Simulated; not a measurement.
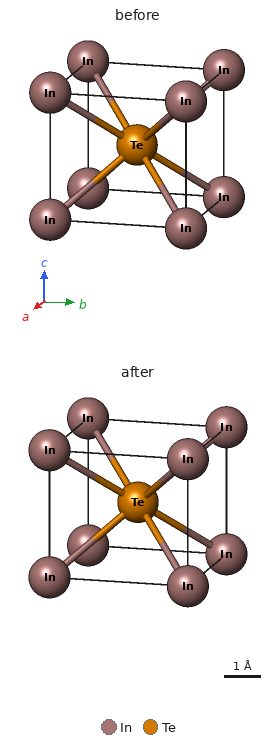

The structure of crystalline InTe (set up in P4/mmm) before (top) and after (bottom) a relaxation, at one scale.

The picture is a ball-and-stick view of the cell of the calculation, seen slightly off an axis.

Case: uniaxial strain along c of -6.0 %; a, b and atoms relaxed.

These are results of an electronic-structure code, DFT PBE, scalar-relativistic, plane waves, PAW, not measurements. (plane-wave cutoff 420 eV; k-point mesh 12 × 12 × 12; occupations gaussian; smearing width 0.1 eV; no spin polarisation; cell relaxed at fixed c, angles; force threshold 0.008 eV/Å; at most 40 steps)

Describe what moved and what it gained.

After 3 accepted moves (4 points after the start) the energy has fallen by 7.5 meV per cell of the calculation. All forces vanish by symmetry, so only the cell relaxes. The pressure goes from 1.43 to 0.10 GPa. The SCF was repeated once at an unchanged geometry on a basis and grid sized afresh for the cell, which shifted the energy by 0.4 meV per cell of the calculation at most. The atoms keep their places relative to the cell (all moves are under 0.005 Å). The volume changes by +3.8 %, with a = b 3.941 → 4.015 Å (+1.9 %), c unchanged at 3.650 Å. Among the contacts that change: In–Te 3.331 → 3.375 Å. The space group stays P4/mmm (No. 123).

The PBE cell relaxation behind this (2 atoms in its input) needed 51 s of wall time on one thread (processor not recorded). The program was a development build.
